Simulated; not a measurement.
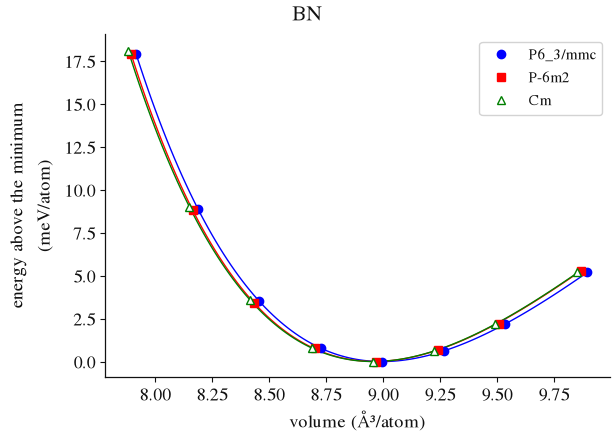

The plot gives the computed energy above the minimum against volume, with one curve for each structure, for BN. Each energy curve has its own zero, so the curves don't rank the structures.

Calculation: third-order Birch-Murnaghan fit to density functional energies at scaled volumes of the given relaxed cell, shape and atoms relaxed at each volume (as far as symmetry leaves them free); energies count from the fitted minimum; plane waves with PAW datasets, Γ-centred k mesh. Level: PBE with D3(BJ), no spin polarisation.

wave cutoff 420 eV; occupations Gaussian; smearing width 0.02 eV.

Settings that differ: P6_3/mmc: k mesh 12×12×4; P-6m2: k mesh 12×12×4; Cm: k mesh 12×12×12.

Caveats: pressure derivative unusual; structure snapped to symmetry (Cm).

Cost: 23 of the runs behind this (inputs of 2 to 4 atoms) needed 15 to 64 s of wall time each (median 17 s), on one thread of Arm Neoverse N1 or Arm Neoverse V1. The hosts were shared, so the times are rough. The program was a development build.
